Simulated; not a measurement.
Here is a crystal structure:

Space group F-43m (No. 216). a = 5.371 Å, b = 5.371 Å, c = 5.371 Å, α = 90.00°, β = 90.00°, γ = 90.00°
```csv
atom,site,symmetry,x,y,z
In,4a,-43m,0.0000,0.0000,0.0000
As,4c,-43m,0.2500,0.7500,0.7500
```

Work out the structure from the coordinates.

Answer. The stoichiometry is InAs. Its lattice is face-centred cubic, its space group F-43m (No. 216). Type of structure: zinc blende (sphalerite type). One cell contains 4 In, 4 As, 8 atoms in all. Each In atom has four As in a tetrahedral arrangement at 2.33 Å around it. Each As atom has four In in a tetrahedral arrangement at 2.33 Å around it. The bonds build a three-dimensional framework.

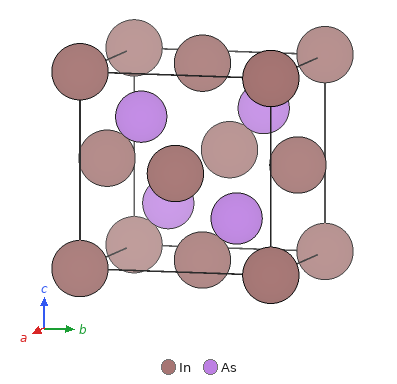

An orthographic spheres-only view of the structure, slightly off an axis. The lines enclose the conventional unit cell; boundary atoms appear with their images.

It goes back to a structure as deposited in the Crystallography Open Database. It was relaxed with DFT PBEsol, scalar-relativistic, plane waves, PAW under a constraint or pressure on the cell, so some stress remains.

At this level of theory the cell isn't at rest (compressed, at 50 GPa), so its distances can differ from those at equilibrium, the more so the softer the solid.

Run time: the PBEsol cell relaxation behind this (2 atoms in its input) took 46 s of wall time on one thread of Intel Xeon 6975P-C (Granite Rapids), with a peak memory of 0.44 GiB. Command: `dft run input.yaml --threads 1 --pin off --max-ram 3072MiB --backend cpu --events-out ev --progress --plain --runs-dir out`. The host was shared with other jobs. The program was a development build.
